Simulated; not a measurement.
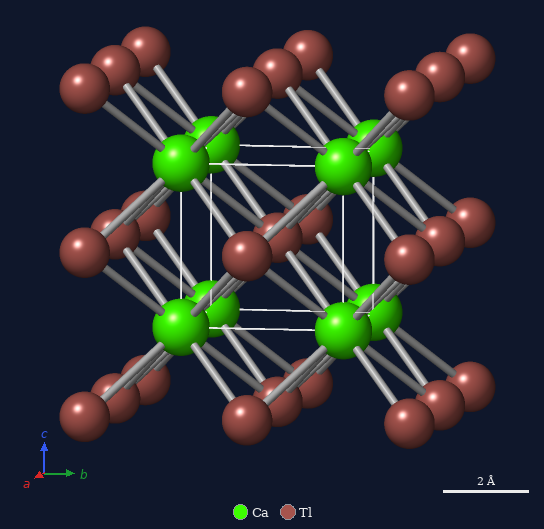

Drawn in the ball-and-stick manner and seen slightly off an axis. The wireframe shows the conventional unit cell. Bonds that leave the box are completed with the atoms at their other ends.

CaTl, caesium chloride (CsCl, B2) type, space group Pm-3m (No. 221), a = 3.900 Å, b = 3.900 Å, c = 3.900 Å, α = 90.00°, β = 90.00°, γ = 90.00°. The model was built from a structure as deposited in the Crystallography Open Database. Earlier steps of the study may have refined or changed the cell and positions. The program was used for an electronic-structure calculation on it.

This one geometry was computed with an electronic-structure code (DFT, plane waves, PAW) at four levels of theory: PBE with spin-orbit coupling, LDA, r2SCAN and PBE.

> Which level gives the highest pressure at this volume, and what does that say about its equilibrium volume?

Highest: PBE with spin-orbit coupling (-0.4 GPa) and PBE (0.0 GPa), which points to the largest equilibrium volume. Lowest, with the smallest volume: LDA (-3.7 GPa). Levels within 0.5 GPa of each other can't be told apart.

> How does the band gap change with the level of theory?

All levels give a metal.

> Collect the results in a table.

| level | cutoff (eV) | k-mesh of the run's cell | gap (eV) | pressure (GPa) |
| --- | --- | --- | --- | --- |
| PBE with spin-orbit coupling | 420 | 12×12×12 | metal | -0.4 |
| LDA | 420 | 12×12×12 | metal | -3.7 |
| r2SCAN | 500 | 12×12×12 | metal | -1.2 |
| PBE | 420 | 12×12×12 | metal | 0.0 |

Gaps are taken on the k-mesh, the band path or extra points of each run.

Wall times with 2 atoms in the input: PBE single point, 17 s; LDA single point, 44 s; r2SCAN single point, 74 s; PBE single point with spin-orbit coupling, 97 s. They ran on one thread of Arm Neoverse V2 or Intel Xeon at 2.5 GHz (Skylake/Cascade Lake). Launch command: `dft run input.yaml --threads 1 --pin off --max-ram 2560MiB --backend cpu --events-out ev --progress --plain --runs-dir out`. The times give a sense of scale, and aren't a controlled comparison. The hosts were shared with other jobs. The program was a development build.
